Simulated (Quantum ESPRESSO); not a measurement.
# LiCl: 7 runs along one coordinate

System: LiCl (Fm-3m, 2 atoms in the cell).
Method: Kohn-Sham DFT of a periodic cell, rev-vdW-DF2, PseudoDojo 0.4.1 SR PBE standard, no spin polarisation (Quantum ESPRESSO 7.5).

The 7 runs differ only in the geometry, by an even scaling of the cell at fixed fractional positions. The structure derives from an entry of the Crystallography Open Database.

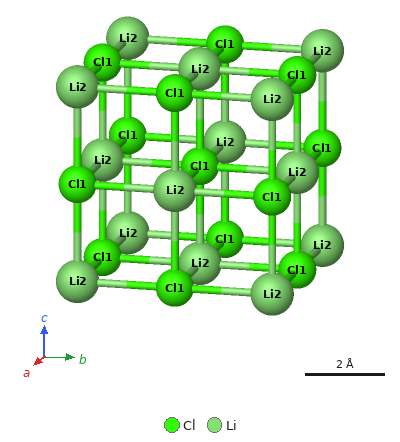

Figure 1. The structure of run 4 (ball-and-stick view of the cell 4 times as large as that of the calculation, set on its symmetry axes, seen slightly off an axis; atoms are numbered from 1 in the order of the input).

## Input of run 4
```
&CONTROL
  calculation = 'scf'
  prefix = 'pwscf'
  outdir = './tmp'
  pseudo_dir = './pseudo'
  tprnfor = .true.
  tstress = .true.
  disk_io = 'nowf'
/
&SYSTEM
  ibrav = 0
  nat = 2
  ntyp = 2
  ecutwfc = 74
  nbnd = 10
  input_dft = 'vdw-df2-b86r'
  occupations = 'smearing'
  smearing = 'fd'
  degauss = 0.00367493
/
&ELECTRONS
  conv_thr = 4d-10
  electron_maxstep = 120
  mixing_beta = 0.5
/
ATOMIC_SPECIES
Cl    35.4500 Cl.upf
Li     6.9400 Li.upf
CELL_PARAMETERS angstrom
   0.0000000000    2.5647700000    2.5647700000
   2.5647700000    0.0000000000    2.5647700000
   2.5647700000    2.5647700000    0.0000000000
ATOMIC_POSITIONS crystal
Cl     0.5000000000    0.5000000000    0.5000000000
Li     0.0000000000    0.0000000000    0.0000000000
K_POINTS automatic
9 9 9 0 0 0
```

Command:
```bash
OMP_NUM_THREADS=1 pw.x -in pw.in > pw.out
```

Lattice vectors (Å) and fractional positions of run 4:
```
   0.000000    2.564770    2.564770
   2.564770    0.000000    2.564770
   2.564770    2.564770    0.000000
Cl  0.500000  0.500000  0.500000
Li  0.000000  0.000000  0.000000
```

Run 6 differs from it as follows:
```diff
-   0.0000000000    2.5647700000    2.5647700000
-   2.5647700000    0.0000000000    2.5647700000
-   2.5647700000    2.5647700000    0.0000000000
+   0.0000000000    2.5985208441    2.5985208441
+   2.5985208441    0.0000000000    2.5985208441
+   2.5985208441    2.5985208441    0.0000000000
```

## Results, with one run withheld

```tsv
run	volume per atom (Å³)	free energy per atom, from the lowest run given (meV)	pressure (GPa)	gap on the mesh (eV)
1	15.859	4.36	1.85	6.67
2	16.196	1.34	1.00	6.54
3	16.534	0.00	0.25	6.41
4	16.871	0.17	−0.43	6.29
5	17.209	1.70	−1.04	6.18
6	17.546	?	?	?
7	17.883	8.27	−2.08	5.97
```

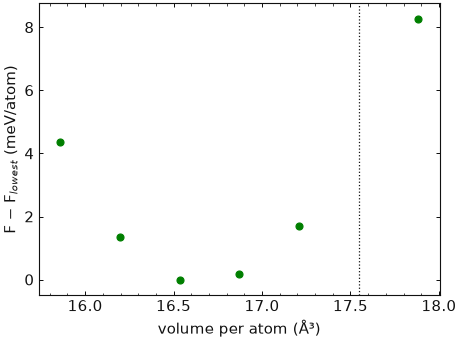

Figure 2. Free energy per atom of the runs given; the dotted line marks run 6.

Estimate the energy of run 6 from the others.

A cubic polynomial in V^(−2/3) (the Birch–Murnaghan form), fitted to the 6 runs given, misses them by under 0.01 meV per atom. With x = V^(−2/3) − 0.15283 Å⁻², it reads F = −0.06743 − 158.09 x + 1.6877e+05 x² + 1.9118e+05 x³ (meV per atom). At run 6 it gives 4.44 meV per atom, and the run itself gives 4.44. The slope of the fit gives a pressure −dF/dV of −1.57 GPa there, and the run prints −1.59 GPa. The fit has its minimum at 16.661 Å³ per atom, where V d²F/dV² gives 34 GPa: the bulk modulus at this level, since symmetry fixes the shape and the positions. The gap on the mesh goes, without turning, from 6.67 eV in run 1 to 5.97 eV in run 7; run 6 has 6.07 eV. These are gaps of this functional on this mesh, which can miss the band edges; they aren't the measured gap.

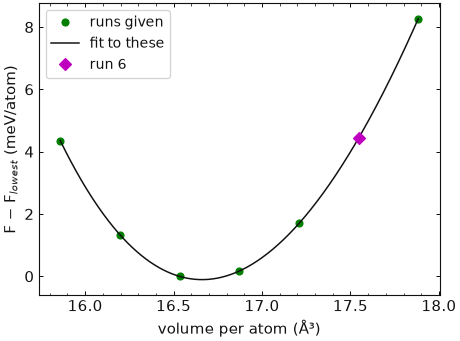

Figure 3. The fit and the withheld run.

## Some lines of the output (run 6)
```
[...]
     unit-cell volume          =     236.8128 (a.u.)^3
     number of k points=    35  Fermi-Dirac smearing, width (Ry)=  0.0037
     total energy              =     -47.52327094 Ry
     total energy              =     -47.52682792 Ry
     total energy              =     -47.52701656 Ry
     total energy              =     -47.52703823 Ry
     total energy              =     -47.52703908 Ry
     total energy              =     -47.52703915 Ry
     the Fermi energy is     2.7842 ev
!    total energy              =     -47.52703915 Ry
     The total energy is F=E-TS. E is the sum of the following terms:
     Computing stress (Cartesian axis) and pressure
          total   stress  (Ry/bohr**3)                   (kbar)     P=      -15.85
```

Notes: Also noted for this run: potentials made for another functional. Points of doubt noted for this run: potentials made for another functional.

Timing: 7 timed runs behind this (rev-vdW-DF2 single point; inputs of 2 atoms) needed 82 to 84 s of wall time each (median 83 s), on one thread of Intel Xeon Platinum 8488C (Sapphire Rapids). The hosts were shared with other jobs.
